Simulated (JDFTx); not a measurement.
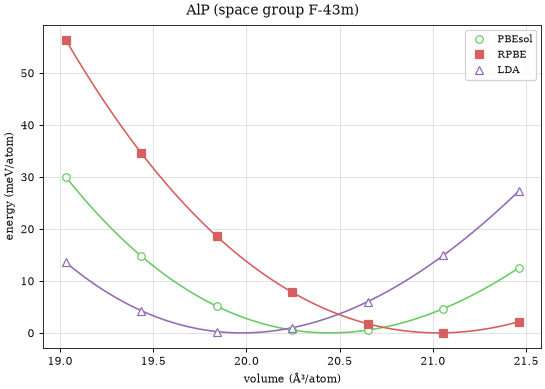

Caption: Energy against volume, with one curve for each functional, for AlP (space group F-43m).

Settings that differ: PBEsol: density cutoff 4790 eV, wave cutoff 599 eV, potentials PseudoDojo-SR-PBEsol-0.4.1-standard; RPBE: density cutoff 4790 eV, wave cutoff 599 eV, potentials PseudoDojo-SR-PBE-0.5-standard; LDA: density cutoff 5220 eV, wave cutoff 653 eV, potentials PseudoDojo-SR-LDA-0.4.1-standard.

The fitted equilibrium volumes, smallest first, are LDA 19.976, PBEsol 20.448, RPBE 21.030 Å³/atom. The fitted bulk moduli, smallest first, are RPBE 80.2, PBEsol 86.7, LDA 89.5 GPa.

How it was computed, with JDFTx 1.7.0 (patched build): plane-wave DFT, no spin polarisation; energies at scaled volumes of the given cell, shape and fractions fixed, counted from the fit's minimum, third-order Birch-Murnaghan fit. All runs: no spin polarisation.

```json
{"setting": "k mesh", "value": "8×8×8"}
{"setting": "occupations", "value": "Fermi–Dirac"}
{"setting": "smearing width", "value": "0.05 eV"}
```
